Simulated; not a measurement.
# CdCl2: structure and electronic properties, part 2 of 3

The task, for CdCl2: find the equilibrium cell, compute bands, density of states and charges, get the carriers' masses and compare with the cell as listed.

DFT PBE+D3(BJ), scalar-relativistic, plane waves, PAW. Earlier steps stand in the parts before.

### 3 The relaxation

The COD entry's cell or inner coordinates are ideal or old and differ from later refinements, so a difference from it is no clean test against experiment.

input.yaml

```yaml
crystal:
  lattice:
    - [1.925, 1.1113992682, 5.82]
    - [-1.925, 1.1113992682, 5.82]
    - [0.0, -2.2227985364, 5.82]
  atoms:
    - { symbol: Cd, position: [0.0, 0.0, 0.0] }
    - { symbol: Cl, position: [0.25, 0.25, 0.25] }
    - { symbol: Cl, position: [0.75, 0.75, 0.75] }
basis:
  ecutwfc: 420
kpoints:
  mp_grid: { grid: [9, 9, 9] }
hamiltonian:
  xc: pbe
  dispersion: d3bj
scf:
  occupations: { method: gaussian, width: 0.02 }
output:
  forces: true
  stress: true
  eigenvalues: true
  write_density: true
  write_potential: true
  elf: true
  volumetric_format: npy
relax:
  adjacent_minimum: "off"
  f_tol: 0.005
  max_steps: 80
  cell: { stress_tol: 0.05 }
```

Launch:

```sh
dft run input.yaml --threads 1 --pin off --max-ram 2560MiB --backend cpu --events-out ev --progress --plain --runs-dir out
```

Output:

```text
Warning: RAYON_NUM_THREADS=1 ignored (pool sized by the plan → 1); use --threads N
basis.fft_grid_basis auto: the FFT boxes are laid along the combinations [[1, -1, 0], [0, 1, 0], [0, -1, 1]] of the cell's own vectors, 3.850, 6.230 and 3.850 Å long. The dense box has 27×45×27 points. Along the cell's own vectors, as sized, it would have 45×45×45, 2.78 times as many. Of the 12 symmetry operations that the crystal satisfies within crystal.symmetry.tolerance (time reversal apart; of a slab, those that keep its plane) the dense box along the cell's own vectors carries 12, and the one as laid loses 8 of those. basis.fft_grid_basis: typed keeps the cell's own vectors: state it where this run's energies or levels are differenced outside the engine with another run's, or held beside a run that keeps those vectors. Those combinations have planes normal to reciprocal vector 3, as the cell's own vectors have. Each planar average written beside output.write_density, output.write_potential has a row for each plane of the box: 27. The volumetric files lie along those combinations, not along the cell's own vectors: a cube or XSF file states them, and fields.json those of NumPy files.
Engine: dft, x86_64-unknown-linux-gnu
Pseudopotentials: kind: paw
Pseudopotential: Cd, paw, valence charge 20, recommended cutoff 420 eV (normal), Cd.paw
Pseudopotential: Cl, paw, valence charge 7, recommended cutoff 420 eV (normal), Cl.paw
Functional definition: PBE
  parameter kappa = 0.804
  parameter beta = 0.06672455060314922
  exchange = pbe_x(kappa = kappa, mu = beta*pi^2/3)
  correlation = pbe_c(beta = beta)
Crystal: 3 atoms, lattice volume = 74.709 Å³
Basis set: ecut = 420 eV, 1465 PW (Γ), FFT grids on a1−a2, a2, −a2+a3, exchange–correlation on 54×90×54 points (8 copies of the dense FFT grid, shifted against one another)
Bands: 21, of which v1, the nominal top of the filled ones, is band 17 counted from 1 (16 counted from 0)
Symmetry: 12 space group operations
Space group: R-3m (ITA 166), of the structure as read, at distance tolerance 4.2e-5 Å
k-points: 85 of 729
Non-local potential: Cd, projectors of the file, l = 0: 3, l = 1: 2, l = 2: 2, l = 3: 1
Non-local potential: Cl, projectors of the file, l = 0: 2, l = 1: 2, l = 2: 2
PAW form: soft (Blöchl's): semilocal exchange-correlation on the pseudo side does not see the compensation charge
PAW one-centre angular grid: Cd, 590 points (default); XC on 64 Gauss nodes
PAW one-centre angular grid: Cl, 110 points (default); XC on 64 Gauss nodes
Initial density: superposition of atomic densities (neutral atoms: chi_scale 0, normalization atom), corrected by the library's trained network
Initial wavefunctions: pseudopotential atomic-orbital guess
Functional: x = pbe(κ = 0.804, μ = 0.2195149727645171), c = pbe(β = 0.06672455060314922)
SCF iter   1: F=—  HF=-10417.435185 eV  |F-HF|=—  |Δ(HF+E_count)|=         —  Δρ=3.78e-4  dr2=5.29e-5  ethr=1.77e-3  ⟨swp⟩=6.1  Hψ=8260  notcnv=0
preconditioner: auto → Resta (q_TF=auto, 2.393 Å⁻¹)  ε∞=4.0  [insulator: Δε(μ)=3.418 eV  Ē_g=12.673 eV  σ=0.020 eV  W_gap=1.00  n_scr=22 (ndim 8)  ℏωp=21.9 eV  f_vac=0.122  D(μ)=0.00/eV (n_scr^D=0)  ε∞_Penn≈4.0]
SCF iter   2: F=—  HF=-10417.436224 eV  |F-HF|=—  |Δ(HF+E_count)|=   1.04e-3  Δρ=2.54e-4  dr2=2.76e-5  ethr=1.56e-7  ⟨swp⟩=3.0  Hψ=4946  notcnv=0
SCF iter   3: F=—  HF=-10417.436238 eV  |F-HF|=—  |Δ(HF+E_count)|=   1.47e-5  Δρ=1.28e-4  dr2=4.95e-6  ethr=8.13e-8  ⟨swp⟩=2.0  Hψ=2267  notcnv=0
SCF iter   4: F=—  HF=-10417.436250 eV  |F-HF|=—  |Δ(HF+E_count)|=   1.21e-5  Δρ=1.65e-5  dr2=2.48e-7  ethr=1.46e-8  ⟨swp⟩=2.0  Hψ=2890  notcnv=0
iter 5 did not close the SCF: its close was put off for the readings that it lacked (scf_convergence_deferred on its scf_iter line)
SCF iter   5: F=-10417.436251 eV  HF=-10417.436251 eV  |F-HF|=1.63e-8  |Δ(HF+E_count)|=   7.20e-8  Δρ=7.01e-6  dr2=4.41e-8  ethr=7.29e-10  ⟨swp⟩=2.0  Hψ=2723  notcnv=0
SCF iter   6: F=-10417.436251 eV  HF=-10417.436251 eV  |F-HF|=3.38e-10  |Δ(HF+E_count)|=   5.03e-9  Δρ=2.86e-6  dr2=7.32e-9  ethr=1.30e-10  ⟨swp⟩=5.5  Hψ=10302  notcnv=0
SCF 1 converged in 6 iterations: F = -10417.436251 eV  dr2 = 7.32e-9
relax step   1: F+E_penalty+E_count = -10417.43625055 eV  Δ(F+E_penalty+E_count) = +0.000e0 eV  max|allowed force component| = 8.263e-2 eV/Å  Δτ_max = 0.0000 Å  P = -0.142 GPa  Ω = 74.709 Å³  (6 SCF iters, dr2 threshold 1.00e-7 eV, accepted)
Crystal: 3 atoms, lattice volume = 76.003 Å³
Basis set: ecut = 420 eV, 1483 PW (Γ), FFT grids on a1−a2, a2, −a2+a3, exchange–correlation on 54×90×54 points (8 copies of the dense FFT grid, shifted against one another)
Initial density: handed on by an earlier stage of this run
Initial wavefunctions: those handed on with the density
iter 1 solved again at ethr=2.75e-5 eV; its pass at ethr=3.10e-3 eV (dr2=9.37e-3 eV) is discarded
SCF iter   1: F=—  HF=-10417.437507 eV  |F-HF|=—  |Δ(HF+E_count)|=         —  Δρ=2.46e-3  dr2=9.26e-3  ethr=2.75e-5  ⟨swp⟩=1.6  Hψ=9828  notcnv=0
preconditioner: auto → Resta (q_TF=auto, 2.386 Å⁻¹)  ε∞=3.9  [insulator: Δε(μ)=3.529 eV  Ē_g=12.704 eV  σ=0.020 eV  W_gap=1.00  n_scr=22 (ndim 8)  ℏωp=21.7 eV  f_vac=0.148  D(μ)=0.00/eV (n_scr^D=0)  ε∞_Penn≈3.9]
SCF iter   2: F=—  HF=-10417.435125 eV  |F-HF|=—  |Δ(HF+E_count)|=   2.38e-3  Δρ=1.06e-3  dr2=1.49e-3  ethr=2.72e-5  ⟨swp⟩=2.0  Hψ=2542  notcnv=0
SCF iter   3: F=—  HF=-10417.434724 eV  |F-HF|=—  |Δ(HF+E_count)|=   4.01e-4  Δρ=2.91e-4  dr2=9.87e-5  ethr=4.37e-6  ⟨swp⟩=2.0  Hψ=2279  notcnv=0
SCF iter   4: F=—  HF=-10417.434710 eV  |F-HF|=—  |Δ(HF+E_count)|=   1.42e-5  Δρ=1.16e-4  dr2=1.10e-5  ethr=2.90e-7  ⟨swp⟩=2.5  Hψ=2714  notcnv=0
SCF iter   5: F=—  HF=-10417.434712 eV  |F-HF|=—  |Δ(HF+E_count)|=   2.88e-6  Δρ=3.80e-5  dr2=1.02e-6  ethr=3.25e-8  ⟨swp⟩=2.0  Hψ=2945  notcnv=0
SCF iter   6: F=-10417.434714 eV  HF=-10417.434714 eV  |F-HF|=1.00e-7  |Δ(HF+E_count)|=   1.66e-6  Δρ=5.62e-6  dr2=2.54e-8  ethr=8.82e-10  ⟨swp⟩=10.3  Hψ=13121  notcnv=0
SCF 2 converged in 6 iterations: F = -10417.434714 eV  dr2 = 2.54e-8
relax step   2: F+E_penalty+E_count = -10417.43471421 eV  Δ(F+E_penalty+E_count) = +1.536e-3 eV  max|allowed force component| = 1.235e-1 eV/Å  Δτ_max = 0.0486 Å  P = +0.319 GPa  Ω = 76.003 Å³  energy of the carried Pulay correction = -2.140e-4 eV  (6 SCF iters, dr2 threshold 3.00e-7 eV, rejected (line search))
Crystal: 3 atoms, lattice volume = 75.361 Å³
iter 1 solved again at ethr=8.46e-6 eV; its pass at ethr=3.10e-3 eV (dr2=2.88e-3 eV) is discarded
SCF iter   1: F=—  HF=-10417.438414 eV  |F-HF|=—  |Δ(HF+E_count)|=         —  Δρ=1.39e-3  dr2=2.85e-3  ethr=8.46e-6  ⟨swp⟩=2.8  Hψ=10108  notcnv=0
preconditioner: auto → Resta (q_TF=auto, 2.389 Å⁻¹)  ε∞=3.9  [insulator: Δε(μ)=3.439 eV  Ē_g=12.700 eV  σ=0.020 eV  W_gap=1.00  n_scr=22 (ndim 8)  ℏωp=21.8 eV  f_vac=0.130  D(μ)=0.00/eV (n_scr^D=0)  ε∞_Penn≈3.9]
SCF iter   2: F=—  HF=-10417.437691 eV  |F-HF|=—  |Δ(HF+E_count)|=   7.22e-4  Δρ=5.81e-4  dr2=4.15e-4  ethr=8.37e-6  ⟨swp⟩=2.0  Hψ=2297  notcnv=0
SCF iter   3: F=—  HF=-10417.437578 eV  |F-HF|=—  |Δ(HF+E_count)|=   1.13e-4  Δρ=1.65e-4  dr2=3.05e-5  ethr=1.22e-6  ⟨swp⟩=2.0  Hψ=2263  notcnv=0
SCF iter   4: F=—  HF=-10417.437579 eV  |F-HF|=—  |Δ(HF+E_count)|=   6.88e-7  Δρ=7.72e-5  dr2=4.13e-6  ethr=8.96e-8  ⟨swp⟩=2.0  Hψ=2720  notcnv=0
SCF iter   5: F=—  HF=-10417.437573 eV  |F-HF|=—  |Δ(HF+E_count)|=   5.61e-6  Δρ=2.10e-5  dr2=3.30e-7  ethr=1.21e-8  ⟨swp⟩=2.2  Hψ=3041  notcnv=0
SCF iter   6: F=—  HF=-10417.437587 eV  |F-HF|=—  |Δ(HF+E_count)|=   1.40e-5  Δρ=4.74e-6  dr2=1.32e-8  ethr=9.72e-10  ⟨swp⟩=2.0  Hψ=2537  notcnv=0
SCF iter   7: F=—  HF=-10417.437587 eV  |F-HF|=—  |Δ(HF+E_count)|=   3.15e-8  Δρ=7.01e-7  dr2=4.26e-10  ethr=3.89e-11  ⟨swp⟩=2.0  Hψ=2790  notcnv=0
SCF iter   8: F=-10417.437587 eV  HF=-10417.437587 eV  |F-HF|=5.82e-11  |Δ(HF+E_count)|=   2.53e-9  Δρ=1.73e-7  dr2=2.17e-11  ethr=1.00e-12  ⟨swp⟩=4.4  Hψ=8775  notcnv=0
SCF 3 converged in 8 iterations: F = -10417.437587 eV  dr2 = 2.17e-11
relax step   3: F+E_penalty+E_count = -10417.43758743 eV  Δ(F+E_penalty+E_count) = -1.337e-3 eV  max|allowed force component| = 2.661e-3 eV/Å  Δτ_max = 0.0217 Å  P = +0.014 GPa  Ω = 75.361 Å³  energy of the carried Pulay correction = -1.081e-4 eV  (8 SCF iters, accepted)
Initial wavefunctions: pseudopotential atomic-orbital guess (no wavefunctions were taken with the density)
iter 1 solved again at ethr=2.15e-7 eV; its pass at ethr=3.10e-3 eV (dr2=7.31e-5 eV) is discarded
SCF iter   1: F=—  HF=-10417.437680 eV  |F-HF|=—  |Δ(HF+E_count)|=         —  Δρ=1.76e-5  dr2=3.43e-8  ethr=2.15e-7  ⟨swp⟩=3.0  Hψ=13053  notcnv=0
eigensolver tolerance schedule: the retry pair's looser diagonalisation over-reported the residual by 2132.80 of it (diagonalisation noise at 0.17 of the residual, at the tolerance the schedule requests for it); recorded, not acted on — ethr = c·dr2/N_el stays at c = 1.0e-1
preconditioner: auto → Resta (q_TF=auto, 2.389 Å⁻¹)  ε∞=4.0  [insulator: Δε(μ)=3.456 eV  Ē_g=12.692 eV  σ=0.020 eV  W_gap=1.00  n_scr=22 (ndim 8)  ℏωp=21.8 eV  f_vac=0.132  D(μ)=0.00/eV (n_scr^D=0)  ε∞_Penn≈4.0]
SCF iter   2: F=—  HF=-10417.437694 eV  |F-HF|=—  |Δ(HF+E_count)|=   1.36e-5  Δρ=8.19e-6  dr2=8.31e-9  ethr=1.01e-10  ⟨swp⟩=2.1  Hψ=3238  notcnv=0
SCF iter   3: F=—  HF=-10417.437694 eV  |F-HF|=—  |Δ(HF+E_count)|=   4.10e-7  Δρ=2.24e-6  dr2=6.17e-10  ethr=2.44e-11  ⟨swp⟩=2.4  Hψ=2393  notcnv=0
SCF iter   4: F=-10417.437694 eV  HF=-10417.437694 eV  |F-HF|=1.09e-11  |Δ(HF+E_count)|=   2.54e-8  Δρ=1.45e-7  dr2=5.08e-12  ethr=1.00e-12  ⟨swp⟩=4.8  Hψ=8856  notcnv=0
SCF 4 converged in 4 iterations: F = -10417.437694 eV  dr2 = 5.08e-12
relax step   4: F+E_penalty+E_count = -10417.43769405 eV  Δ(F+E_penalty+E_count) = -1.066e-4 eV  max|allowed force component| = 2.646e-3 eV/Å  Δτ_max = 0.0000 Å  P = +0.013 GPa  Ω = 75.361 Å³  stress off target by 4.84e-2 GPa  SCF on the basis re-selected at this cell (its energy is not comparable with the rows above)  (4 SCF iters)
basis re-selected at this cell: Δ(F+E_penalty+E_count) = -1.066e-4 eV, ΔP = -0.000 GPa vs the last step (what re-selecting the basis moved, of the pressure what is left beyond the Pulay correction that the steps carried, after the strain that the cell walked since its last selection, with what the two solves' SCF thresholds leave and, on support functions, any second-order correction that the steps lacked; it is no measure of the basis error at this ecutwfc). This SCF's stress stands 4.84e-2 GPa from its target on what of the cell is left free (relax.cell.stress_tol is 5.00e-2 GPa) and its largest allowed force component is 2.65e-3 eV/Å (relax.f_tol is 5.00e-3 eV/Å): within both
SCF converged after 4 iterations
Free energy (F): -10417.437694 eV
Harris-Foulkes:  -10417.437694 eV  (|F-HF|=1.09e-11)
Internal energy: -10417.437694 eV  (E = F + TS)
E sigma→0 (E₀):  -10417.437694 eV
Fermi energy:    5.524102 eV
--- Per-component energies (eV) ---
  E_band       = -570.787402
  E_kinetic    = 826.580534
  E_local      = -5025.022287  (includes V_loc(G=0)·N_el)
  E_nonlocal   = 92.522996
  E_hartree    = 2268.158179
  E_xc         = -390.050639
  E_vxc        = -464.419839  (∫ρ·V_xc dr)
  E_paw        = -5403.663083  (= ΣΔE_a)
  E_vpaw       = -536.765444  (= ΣTr[D̂ρ^β])
  E_aug_tail   = 0.000194  (compensation charges beyond the density's cutoff)
  E_ewald      = -2785.252107
  E_disp       = -0.711480  (pairwise vdW)
  E_smearing   = -0.000000  (= −TS)
  E_closure    = 0.000000  (closes the sum)
  Σ components = -10417.437694   (vs F -10417.437694, Δ=0.00e0)
--- Forces (eV/Å), atoms counted from 1 ---
  atom   1  Cd     0.00000000     0.00000000    -0.00000000
  atom   2  Cl     0.00000000     0.00000000    -0.00264607
  atom   3  Cl    -0.00000000    -0.00000000     0.00264607
  max |Σ_I F_I| component: 1.85e-17 eV/Å
--- Stress (GPa, compression-positive) ---
       -0.003979       0.000000       0.000000
        0.000000      -0.003979       0.000000
        0.000000       0.000000       0.048396
  P = ⅓ Tr σ = 0.0135 GPa (0.135 kbar)
--- Band table (eV; the first three rows and the last of 85) ---
  k-point 0: bands = ["-96.3628", "-57.4507", "-57.4469", "-57.4469", "-9.9372", "-9.2198", "-2.7355", "-2.7355", "-2.5705", "-2.3225", "-2.3225", "0.8104", "3.1568", "3.1568", "3.5851", "3.5851", "3.5945", "7.2520", "9.9693", "12.8022", "12.8022"]
  k-point 1: bands = ["-96.3628", "-57.4507", "-57.4470", "-57.4469", "-9.8830", "-9.2251", "-2.7121", "-2.6957", "-2.5369", "-2.3338", "-2.3244", "0.8353", "2.7916", "3.0702", "3.2718", "3.5601", "3.6382", "7.6700", "10.3722", "12.2371", "12.9960"]
  k-point 2: bands = ["-96.3628", "-57.4506", "-57.4474", "-57.4470", "-9.7394", "-9.2396", "-2.6639", "-2.6099", "-2.4394", "-2.3594", "-2.3139", "0.8717", "2.1497", "2.6824", "2.8380", "3.5163", "3.5643", "8.4258", "11.0457", "11.8940", "13.4198"]
  k-point 84: bands = ["-96.3628", "-57.4507", "-57.4470", "-57.4469", "-9.7287", "-9.4086", "-2.7083", "-2.7039", "-2.4900", "-2.3340", "-2.3242", "1.2304", "2.5601", "2.8958", "2.9358", "3.4774", "3.6924", "8.4847", "10.4357", "12.7531", "13.2403"]
--- Relaxed structure (3 steps of the walk, 2 accepted, 1 SCFs on fresh bases) ---
  F+E_penalty+E_count = -10417.43769405 eV   max|allowed force component| = 2.646e-3 eV/Å   (the final SCF, on the basis selected at the relaxed cell)
  cell:  # Å, volume = 75.3606 Å³
    - [1.9291756621470952, 1.1138100878546995, 5.845342420399537]
    - [-1.9291756621470952, 1.1138100878546995, 5.845342420399537]
    - [5.150098024707259e-34, -2.2276201757093985, 5.845342420399537]
  atoms:
    - { symbol: Cd, position: [-7.220364752125613e-36, -7.220364752125613e-36, 1.4440729504251225e-35] }
    - { symbol: Cl, position: [0.25124249030463236, 0.25124249030463236, 0.25124249030463236] }
    - { symbol: Cl, position: [0.7487575096953675, 0.7487575096953675, 0.7487575096953676] }
```

It took 54 s on 1 thread of Intel Xeon Platinum 8488C (Sapphire Rapids), shared host; peak memory 0.54 GiB.

Step by step:

| step | E - E(step 1) (eV/cell) | largest force component (eV/Å) | pressure (GPa) | volume (Å³) |
| --- | --- | --- | --- | --- |
| 1 | 0.0000 | 0.0826 | -0.14 | 74.71 |
| 2 | 0.0015 | 0.1235 | 0.32 | 76.00 |
| 3 | -0.0013 | 0.0027 | 0.01 | 75.36 |
| 4 | -0.0014 | 0.0026 | 0.01 | 75.36 |

Step 1 is the start. Step 4 repeats the geometry before it on a plane-wave basis chosen anew for that cell, so its energy need not be comparable with the rows above. Step 2 was tried and not accepted.

Lengths and angles in the start's conventional setting:

|  | before | after | change |
| --- | --- | --- | --- |
| a (Å) | 3.850 | 3.858 | +0.2 % |
| b (Å) | 3.850 | 3.858 | +0.2 % |
| c (Å) | 17.460 | 17.536 | +0.4 % |
| volume (Å³/atom) | 24.90 | 25.12 | +0.9 % |
| shortest distance (Å) | 2.657 | 2.652 | -0.2 % |
| space group (0.01 Å) | R-3m | R-3m | same |

Forces and stress were held to the start's 12 operations: a distortion of lower symmetry was not tested.

Axes a, b and c in the maps are those of this run's conventional cell (a, b, c = 3.858, 3.858, 17.536 Å).

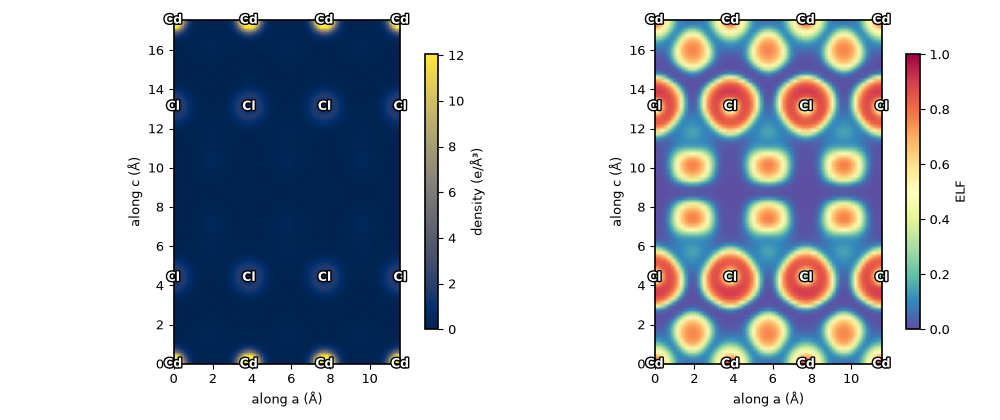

Density (left) and ELF (right) in a lattice plane of the grid's cell (edges 3.86 and 17.54 Å, at 0.000 of the third edge), which holds Cd and Cl. Only atoms in the plane are labelled; the density scale stops at 12.03 e/Å³. Both are smooth fields of the valence electrons: close to the nuclei they are not physical.

The highest ELF values outside the cores: 0.90 in the shell around Cl, 0.7 Å from Cl.

(Continued in part 3 of 3.)
